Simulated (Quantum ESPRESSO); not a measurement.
**HfTe2: 7 runs along one coordinate**

System: HfTe2 (3 atoms in the cell).
Method: Kohn-Sham DFT of a periodic cell, LDA, PseudoDojo 0.4.1 SR LDA standard, no spin polarisation (Quantum ESPRESSO 7.5).

The 7 runs differ only in the geometry, by an even scaling of the cell at fixed fractional positions. The structure derives from a Materials Project entry.

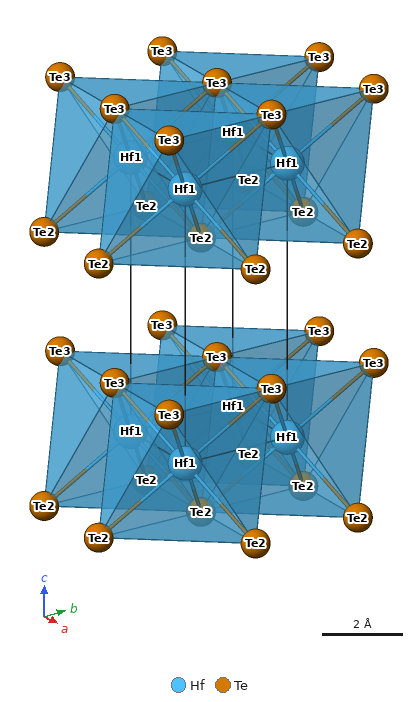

Figure 1. The structure of run 4 (polyhedral view of the cell of the calculation, seen slightly off an axis; polyhedra are completed across the faces of the cell; atoms are numbered from 1 in the order of the input).

## Input of run 4
```
&CONTROL
  calculation = 'scf'
  prefix = 'pwscf'
  outdir = './tmp'
  pseudo_dir = './pseudo'
  tprnfor = .true.
  tstress = .true.
  disk_io = 'nowf'
/
&SYSTEM
  ibrav = 0
  nat = 3
  ntyp = 2
  ecutwfc = 80
  nbnd = 31
  occupations = 'smearing'
  smearing = 'fd'
  degauss = 0.00367493
/
&ELECTRONS
  conv_thr = 6d-10
  electron_maxstep = 120
  mixing_beta = 0.5
/
ATOMIC_SPECIES
Hf   178.4900 Hf.upf
Te   127.6000 Te.upf
CELL_PARAMETERS angstrom
   3.9924001523    0.0000000000    0.0000000000
  -1.9962000762    3.4575199540    0.0000000000
   0.0000000000    0.0000000000    7.0323627100
ATOMIC_POSITIONS crystal
Hf     0.0000000000    0.0000000000    0.0000000000
Te     0.6666666667    0.3333333333    0.7526993500
Te     0.3333333333    0.6666666667    0.2473006500
K_POINTS automatic
8 8 4 0 0 0
```

Command:
```bash
OMP_NUM_THREADS=1 pw.x -in pw.in > pw.out
```

Run 3 differs from it as follows:
```diff
-   3.9924001523    0.0000000000    0.0000000000
-  -1.9962000762    3.4575199540    0.0000000000
-   0.0000000000    0.0000000000    7.0323627100
+   3.9656047130    0.0000000000    0.0000000000
+  -1.9828023566    3.4343144229    0.0000000000
+   0.0000000000    0.0000000000    6.9851642227
```

## Results, with one run withheld

| run | volume per atom (Å³) | free energy per atom, from the lowest run given (meV) | pressure (GPa) |
| --- | --- | --- | --- |
| 1 | 30.416 | 0.00 | −0.44 |
| 2 | 31.063 | 4.44 | −1.77 |
| 3 | 31.711 | ? | ? |
| 4 | 32.358 | 28.12 | −4.05 |
| 5 | 33.005 | 46.40 | −5.02 |
| 6 | 33.652 | 68.38 | −5.88 |
| 7 | 34.299 | 93.68 | −6.66 |

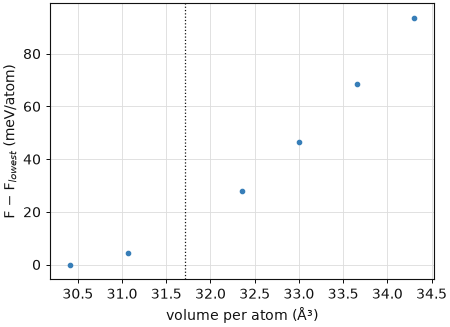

Figure 2. Free energy per atom of the runs given; the dotted line marks run 3.

Fit the runs given and predict run 3.

A cubic polynomial in V^(−2/3) (the Birch–Murnaghan form), fitted to the 6 runs given, misses them by at most 0.01 meV per atom. With x = V^(−2/3) − 0.09836 Å⁻², it reads F = 29.631 − 12722 x + 1.3537e+06 x² + 1.5857e+05 x³ (meV per atom). At run 3 it gives 13.99 meV per atom, and the run itself gives 13.98. The slope of the fit gives a pressure −dF/dV of −2.95 GPa there, and the run prints −2.97 GPa. The fit has no minimum inside this range.

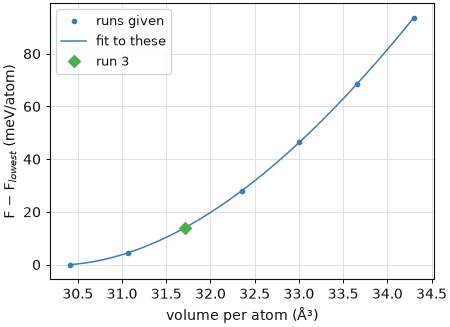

Figure 3. The fit and the withheld run.

## Some lines of the output (run 3)
```
[...]
     number of k points=    35  Fermi-Dirac smearing, width (Ry)=  0.0037
     total energy              =    -531.58247185 Ry
     total energy              =    -531.58489010 Ry
     total energy              =    -531.59269400 Ry
     total energy              =    -531.59550940 Ry
     total energy              =    -531.59555800 Ry
     total energy              =    -531.59556405 Ry
     total energy              =    -531.59556463 Ry
     total energy              =    -531.59556466 Ry
     the Fermi energy is     9.0774 ev
!    total energy              =    -531.59556466 Ry
     The total energy is F=E-TS. E is the sum of the following terms:
     Computing stress (Cartesian axis) and pressure
          total   stress  (Ry/bohr**3)                   (kbar)     P=      -29.68
```

Notes: Spin–orbit coupling is left out, which matters for Hf.

Cost: 7 timed runs behind this (LDA single point; inputs of 3 atoms) took 2.3 to 2.6 min of wall time each (median 2.4 min), on one thread of Arm Neoverse V1. The hosts were shared with other jobs, which can slow a run.
